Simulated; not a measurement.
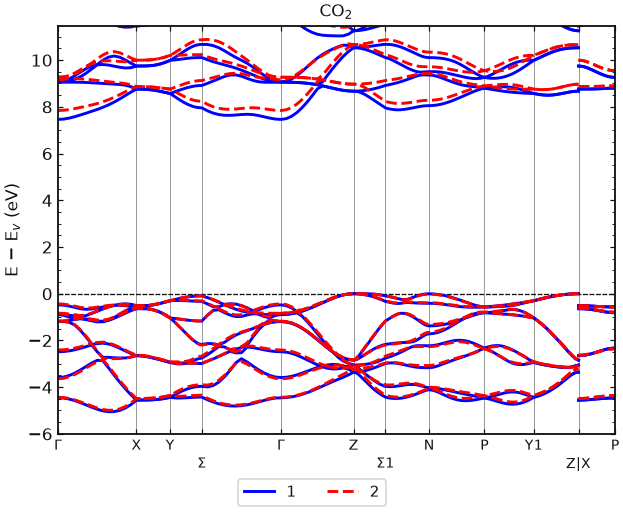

Band structures of CO₂, space group I-42d (No. 122), 6 atoms in the primitive cell (a = 3.949 Å, c = 6.028 Å (tetragonal axes)), by two methods on the same cell. Each is counted from its own valence-band top.

> Which curve is which? The methods: RPBE, LDA.

1 is LDA; 2 is RPBE. LDA gives a gap of 7.46 eV along the path and RPBE gives a gap of 7.84 eV along the path.

Settings. LDA: built-in PAW, no spin polarisation, no spin-orbit coupling, 9×9×9 k mesh, 420 eV cutoff, Fermi-Dirac smearing of 0.05 eV. RPBE: built-in PAW, no spin polarisation, no spin-orbit coupling, 9×9×9 k mesh, 420 eV cutoff, Fermi-Dirac smearing of 0.05 eV.

In reduced coordinates of the cell that was run, X is (0.5, −0.5, 0), Y is (0.5, −0.5, 0.215), Σ is (0.357, −0.357, 0.357), Z is (0.5, 0.5, −0.5), Σ1 is (0.643, 0.357, −0.357), N is (0.5, 0, 0), P is (0.75, −0.25, −0.25) and Y1 is (0.785, 0.215, −0.5). The cell is at 5 GPa in RPBE and −14 GPa in LDA. The PAW data sets were made with another functional. LDA, GGA and most meta-GGA functionals understate gaps. The cell comes from a database of computed structures, and whether it is the stable form of this composition wasn't checked.

Wall-clock times with 6 atoms in the input: LDA band structure, 7.4 s; RPBE band structure, 10 s. They ran on 2 threads of Intel Xeon Platinum 8375C (Ice Lake). Launch command: `dft run input.yaml --threads 2 --pin off --max-ram 5632MiB --backend cpu --events-out ev --progress --plain --runs-dir out`. Each time covers all that its run computed. The hosts were shared with other jobs. The program was a development build.
